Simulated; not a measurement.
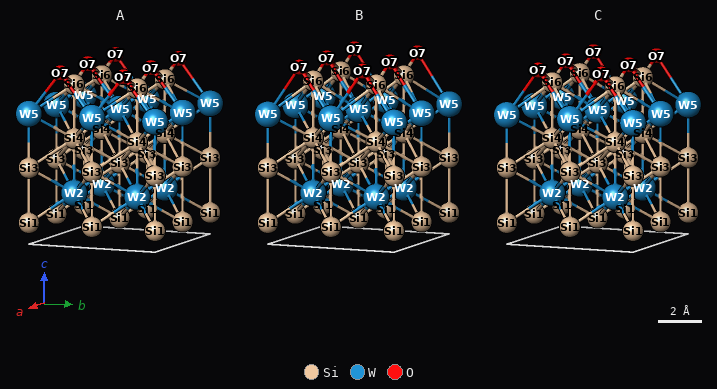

3 geometries from one constrained relaxation of a slab of composition Si4W2O (cut from the I4/mmm phase), in shuffled order. The picture is a ball-and-stick view of the 2 × 2 repeat of the cell, outlined in the plane, without the vacuum, seen slightly off an axis.

Case: O put at a bridge Si-Si site. The slab is the (0 0 1) face of Si2W with O on it. 3 atoms are held fixed.

Level of theory: DFT PBEsol, scalar-relativistic, plane waves, PAW. (plane-wave cutoff 420 eV; k-point mesh 9 × 9 × 1; occupations gaussian; smearing width 0.1 eV; no spin polarisation; dipole correction; atoms relaxed in a fixed cell; force threshold 0.03 eV/Å; at most 70 steps)

Put them in the order of the run, from the start to the converged end.

A, C, B. They are steps 0, 1, 4, at +0.223 eV per cell of the calculation, +36.8 meV per cell of the calculation relative to the last. The energy falls by 0.223 eV per cell of the calculation in 4 geometry steps. The largest force component left free by the constraints goes from 1.7 to 0.0076 eV/Å. O7 moves most: 0.27 Å along the normal (+c). Largest moves by element: O 0.27 Å, Si 0.18 Å, W 0.03 Å. The cell doesn't change. Near-neighbour distances that change, for instance: W5–O7 2.575 → 2.818 Å, Si4–Si6 2.543 → 2.691 Å, W5–Si6 2.590 → 2.700 Å, Si6–O7 1.772 → 1.813 Å. Bond angles that change, for instance: W5–O7–W5 76.9° → 69.2°, Si6–O7–Si6 129.2° → 124.1°, W5–O7–Si6 70.4° → 67.3°. Cost: 80 s on 1 thread of Intel(R) Xeon(R) Platinum 8488C (Sapphire Rapids), on a shared host, peak memory 0.59 GiB.

Limits of the set-up: the periodic images lie only 3.2 Å apart, so the values are limited by the cell's size.
